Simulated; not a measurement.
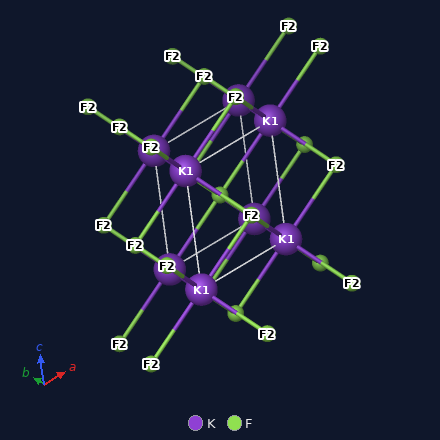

The system is KF (Fm-3m, No. 225; 2 atoms in the cell); the picture shows the reference structure. The cell is strained homogeneously, by one strain along x and y and another along z, with fractional coordinates fixed (x, y and z along the cube axes). Coordinates scanned: (1) strain along x and y; (2) strain along z. The scan uses a 5 × 5 grid. At 6 points there is no value. All energies are given in meV/atom relative to the lowest grid point. The reference cell is the one listed in the database, not relaxed at this level. All numbers below come from an electronic-structure code, DFT r2SCAN, scalar-relativistic, plane waves, PAW. Settings: cutoff 500 eV, k-mesh 8×8×8, gaussian smearing 0.05 eV, no spin polarisation.

Its coordinates:

```yaml
crystal:
  lattice:
    - [0.00000, 2.67350, 2.67350]
    - [2.67350, 0.00000, 2.67350]
    - [2.67350, 2.67350, 0.00000]
  atoms:
    - { symbol: K, position: [0.00000, 0.00000, 0.00000] }
    - { symbol: F, position: [0.50000, 0.50000, 0.50000] }
```

Range: strain along x and y from −5.0 to 5.0 %; strain along z from −5.0 to 5.0 %.

Question: What will the energy surface look like?

Answer: The lowest grid point is at strain along x and y = 0.0 %, strain along z = 0.0 %. The highest grid point, strain along x and y = 5.0 %, strain along z = 5.0 %, lies 46.2 meV/atom above the lowest. The gap on the k-mesh is 6.8 eV at the lowest point and runs from 6.1 to 7.7 eV over the map.

```tsv
strain along z ↓, strain along x and y →	−5.0	−2.5	0.0	2.5	5.0
5.0	28.9	11.5	11.6	24.4	46.2
2.5	25.1	–	4.0	–	–
0.0	25.2	3.8	0.0	8.9	26.9
−2.5	30.9	–	1.3	–	–
−5.0	44.5	18.5	10.2	14.7	28.4
```

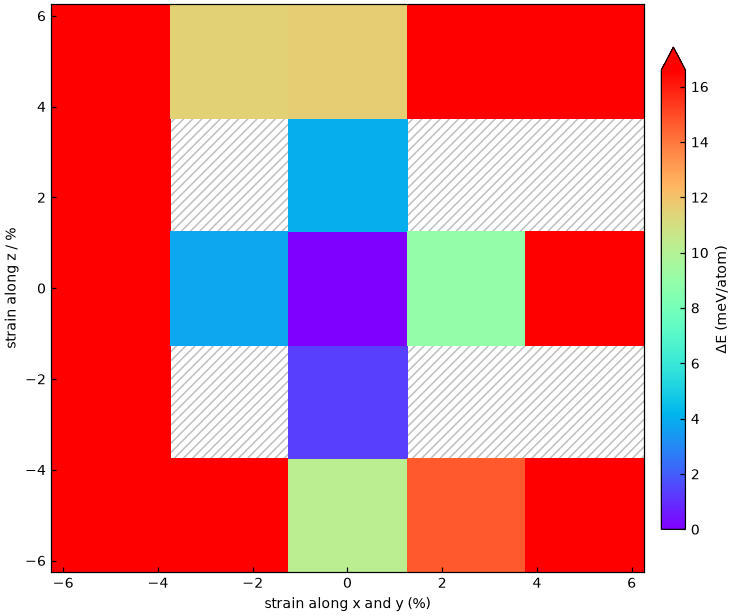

The picture shows one coloured cell a grid point, one colour for all values above the top of the scale, hatched blanks where no value was computed.
